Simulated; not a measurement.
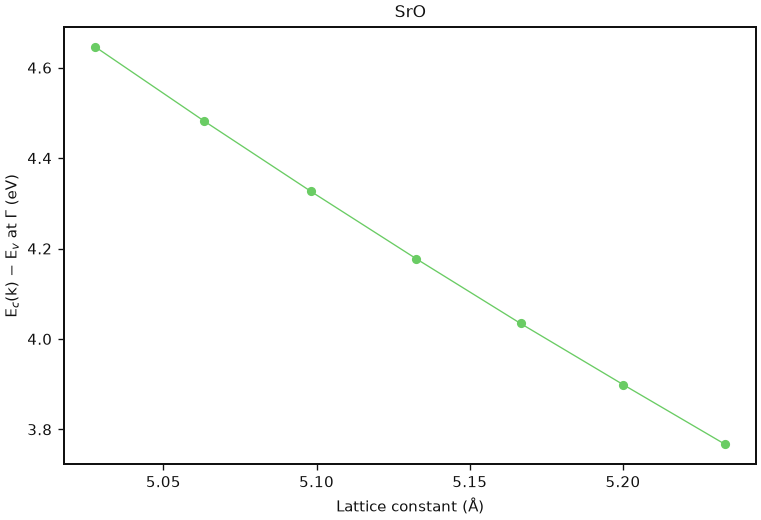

Lowest conduction level at Γ, counted from the valence-band top at Γ.

System: rocksalt SrO, space group Fm-3m, 2 atoms in the primitive cell. The cell is scaled uniformly. revPBE with D3(BJ) dispersion, built-in PAW, no spin polarisation, no spin-orbit coupling, 9×9×9 k mesh, 420 eV cutoff, Fermi-Dirac smearing of 0.05 eV.

**How does this level move from a = 5.028 Å to a = 5.233 Å?**

Γ falls by 0.88 eV.

**What is the deformation potential dE/d ln V?**

A straight line against ln V has a slope of −7.3 eV at Γ.

The values:
```csv
cell,Γ (eV)
a = 5.028 Å,4.65
a = 5.063 Å,4.48
a = 5.098 Å,4.33
a = 5.133 Å,4.18
a = 5.167 Å,4.03
a = 5.200 Å,3.90
a = 5.233 Å,3.77
```

The smallest gap over all k points computed is 3.42, 3.43, 3.45, 3.46, 3.46, 3.47 and 3.47 eV in turn; it lies up to 1.23 eV under the lowest value plotted. The PAW data sets were made with another functional. LDA, GGA and most meta-GGA functionals understate gaps. A mesh with an odd division misses points of the zone boundary, where a smaller gap can lie.

Cost: 7 timed runs behind this (revPBE+D3(BJ) single point; inputs of 2 atoms) took 0.63 to 0.8 s of wall time each (median 0.67 s), on 2 threads of Arm Neoverse V1. The hosts were shared with other jobs. The program was a development build.
